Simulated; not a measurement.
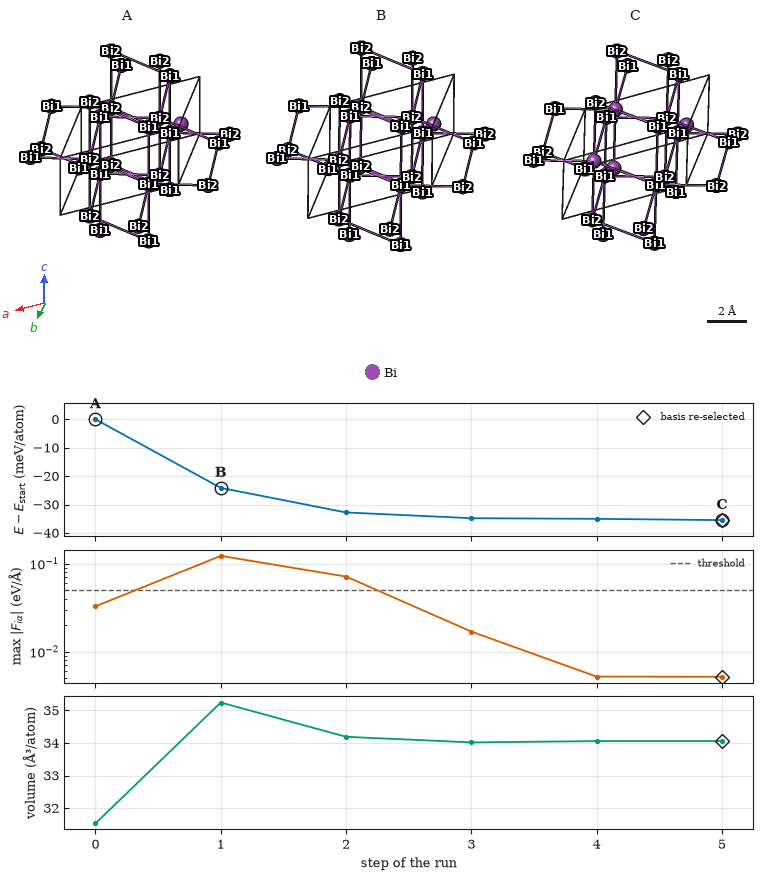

Frames of a relaxation of a crystal of Bi (set up in C2/m), marked on the history of the run. Style: ball-and-stick. Shown: the conventional cell (2 times the calculation's cell), from a free direction. Lengths and directions refer to the drawn axes.

These are results of DFT PBE, scalar-relativistic, plane waves, PAW; settings changed, not measurements.

Input file:
```yaml
crystal:
  lattice:
    - [3.33628, -3.0554, 0.0]
    - [3.33628, 3.0554, 0.0]
    - [-1.1509808736, 0.0, 3.0929114189]
  atoms:
    - { symbol: Bi, position: [0.2518, 0.2518, 0.149] }
    - { symbol: Bi, position: [0.7482, 0.7482, 0.851] }
basis:
  ecutwfc: 420
kpoints:
  mp_grid: { grid: [8, 8, 12] }
hamiltonian:
  xc: pbe
scf:
  occupations: { method: gaussian, width: 0.1 }
  n_extra_bands: 32
output:
  forces: true
  eigenvalues: true
  stress: true
relax:
  adjacent_minimum: "off"
  f_tol: 0.05
  max_steps: 70
  cell: { stress_tol: 0.1 }
  max_displacement: 0.05
```

Launched with:
```bash
dft run input.yaml --threads 2 --pin off --max-ram 5120MiB --backend cpu --events-out ev --progress --plain --runs-dir out
```

> What happens along the run?

The largest moves relative to the cell, 0.050 Å, are those of Bi1 and Bi2. Bi2 goes along [3 0 −1]. Cell: a 6.673 → 7.045 Å (+5.6 %), b 6.111 → 6.167 Å (+0.9 %), c 3.300 → 3.402 Å (+3.1 %), β 110.4° → 112.8°. Volume +8.0 %. Among the contacts that change: Bi1–Bi2 3.314 → 3.452 Å, Bi1–Bi1 3.300 → 3.402 Å, Bi1–Bi2 (another image) 3.207 → 3.260 Å, Bi1–Bi2 (another image) 3.155 → 3.198 Å. Bond angles that change, for instance: Bi1–Bi1–Bi2 110.5° → 106.5°, Bi1–Bi1–Bi2 69.5° → 73.5°, Bi2–Bi1–Bi2 144.6° → 142.1°. The space group stays C2/m (No. 12). The energy falls by 35.5 meV per atom in 4 accepted moves (5 points after the start). The largest force component goes from 0.033 to 0.0052 eV/Å. The pressure goes from 4.15 to 0.02 GPa. The SCF was repeated once at an unchanged geometry on a basis and grid sized afresh for the cell, which shifted the energy by 0.4 meV per atom at most. Energy changes below include the shifts from bases selected anew. From step 0 to 1: volume +11.8 %, energy −24.1 meV per atom. From step 1 to 5: Bi atoms move most (0.05 Å), volume −3.4 %, energy −11.3 meV per atom.

Timing: the run behind this (2 atoms in its input) took 1.7 min on 2 threads of Arm Neoverse V1, with a peak memory of 0.74 GiB. The host was shared with other jobs. The program was a development build.
